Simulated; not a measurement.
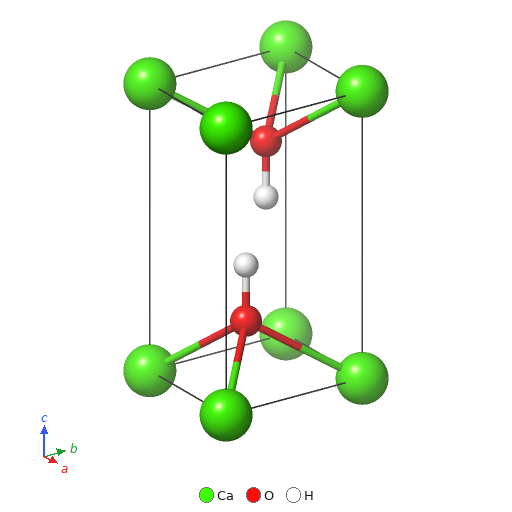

System: CaH₂O₂, space group P-3m1 (No. 164). The picture shows the cell.

Input of the run:
```
crystal:
  lattice:
    - [3.589, 0.0, 0.0]
    - [-1.7945, 3.1081651742, 0.0]
    - [0.0, 0.0, 4.911]
  atoms:
    - { symbol: Ca, position: [0.0, 0.0, 0.0] }
    - { symbol: O, position: [0.6666666667, 0.3333333333, 0.2341] }
    - { symbol: O, position: [0.3333333333, 0.6666666667, 0.7659] }
    - { symbol: H, position: [0.6666666667, 0.3333333333, 0.4285] }
    - { symbol: H, position: [0.3333333333, 0.6666666667, 0.5715] }
hamiltonian:
  xc: pbe
  pseudopotentials: { kind: paw }
kpoints:
  mp_grid: { grid: [8, 8, 6] }
scf:
  occupations: { method: fixed }
phonons:
  method: dfpt
  dielectric: true
  rigid_motions: translations
```

Launched with:
```bash
dft run input.yaml --threads 2 --pin off --max-ram 5632MiB --backend cpu --events-out ev --progress --plain --runs-dir out
```

Calculation: Born effective charges by linear response at the zone centre, in units of the proton charge, Cartesian axes of the given cell; plane-wave DFT, no spin polarisation. Level: PBE.

```tsv
setting	value
k mesh	8×8×6
occupations	fixed
potentials	built-in PAW
wave cutoff	420 eV
density cutoff	1680 eV
program settings	xc grid level 2, xc grid task dfpt_response
```

Predict the mean Born effective charge of each atom. The cases: Ca; O 1; O 2; H 1; H 2.

The largest in size is that of Ca, 2.28 e, and the charges add up to 0.00 e. Ca is the most anisotropic: its diagonal components run from 2.02 to 2.41 e.

| atom | mean Born effective charge (e) | Born charge xx (e) | Born charge zz (e) |
| --- | --- | --- | --- |
| Ca | 2.28 | 2.408 | 2.016 |
| O 1 | −1.49 | −1.591 | −1.284 |
| O 2 | −1.49 | −1.591 | −1.284 |
| H 1 | 0.35 | 0.387 | 0.275 |
| H 2 | 0.35 | 0.387 | 0.275 |

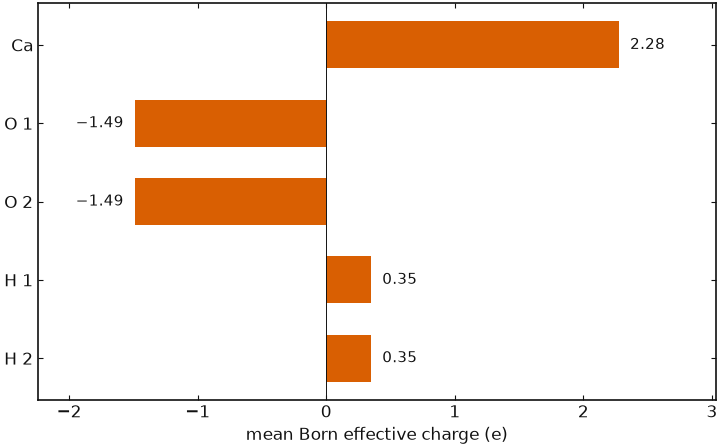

Caveats: imaginary modes.

Timing: the PBE phonon run behind this took 53 s (wall time) on 2 threads of Intel Xeon at 2.7 GHz, with a peak memory of 0.69 GiB. The host was shared, and the program was a development build.
